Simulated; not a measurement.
Consider Ni$_{3}$Ge (interface cell).

```yaml
crystal:
  lattice:
    - [5.05994, 0.00000, 0.00000]
    - [-2.52997, 4.38204, 0.00000]
    - [0.00000, 0.00000, 12.38112]
  atoms:
    - { symbol: Ni, position: [0.49654, 0.99309, 0.00000] }
    - { symbol: Ni, position: [0.49654, 0.50346, 0.00000] }
    - { symbol: Ni, position: [0.16626, 0.33251, 0.16745] }
    - { symbol: Ni, position: [0.83374, 0.66749, 0.33255] }
    - { symbol: Ni, position: [0.83374, 0.16626, 0.33255] }
    - { symbol: Ni, position: [0.16626, 0.83374, 0.16745] }
    - { symbol: Ni, position: [0.00691, 0.50346, 0.00000] }
    - { symbol: Ni, position: [0.66749, 0.83374, 0.16745] }
    - { symbol: Ni, position: [0.33251, 0.16626, 0.33255] }
    - { symbol: Ge, position: [0.00000, 0.00000, 0.00000] }
    - { symbol: Ge, position: [0.66667, 0.33333, 0.16451] }
    - { symbol: Ge, position: [0.33333, 0.66667, 0.33549] }
    - { symbol: Ni, position: [0.50346, 0.00691, 0.50000] }
    - { symbol: Ni, position: [0.16626, 0.33251, 0.83255] }
    - { symbol: Ni, position: [0.83374, 0.66749, 0.66745] }
    - { symbol: Ni, position: [0.50346, 0.49654, 0.50000] }
    - { symbol: Ni, position: [0.83374, 0.16626, 0.66745] }
    - { symbol: Ni, position: [0.16626, 0.83374, 0.83255] }
    - { symbol: Ni, position: [0.66749, 0.83374, 0.83255] }
    - { symbol: Ni, position: [0.33251, 0.16626, 0.66745] }
    - { symbol: Ge, position: [0.66667, 0.33333, 0.83549] }
    - { symbol: Ge, position: [0.33333, 0.66667, 0.66451] }
    - { symbol: Ni, position: [0.99309, 0.49654, 0.50000] }
    - { symbol: Ge, position: [0.00000, 0.00000, 0.50000] }
```

Computed without spin polarisation.

The calculation used DFT PBE, scalar-relativistic, plane waves, PAW.

> Predict the valence pseudo-density and electron localisation function between the atoms.

Ni–Ni (2.48 Å): ρ is about 0.33 e/Å³ halfway; the ELF is about 0.25 at the midpoint; no localised pair shows between them.
Ni–Ge (2.53 Å): ρ is about 0.33 e/Å³ halfway; the ELF is about 0.35 at the midpoint.
Ni–Ni (2.58 Å): ρ at the midpoint is about 0.29 e/Å³; the ELF is about 0.25 at the midpoint: no shared electron pair shows on this line.

> Does the calculation make it a metal, or give it a gap?

It has no gap at the Fermi level in this calculation.

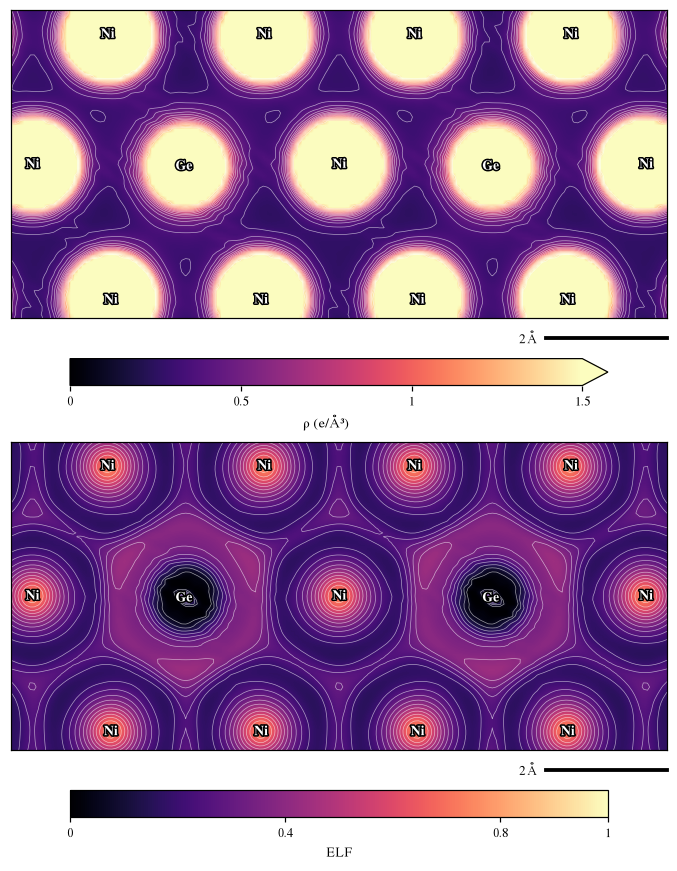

Computed valence pseudo-density and electron localisation function on the (001) plane of the calculation cell, in this order. 

In a PAW calculation such maps are meaningful between the atoms, not at the nuclei.

Cost: a run of the PBE single point behind this (24 atoms in its input) needed 6.7 min of wall time on 4 threads of Arm Neoverse V1, with a peak memory of 8 GiB. The command was `dft run input.yaml --threads 4 --pin off --max-ram 11264MiB --backend cpu --events-out ev --progress --plain --runs-dir out`. The host was shared, and the program was a development build.
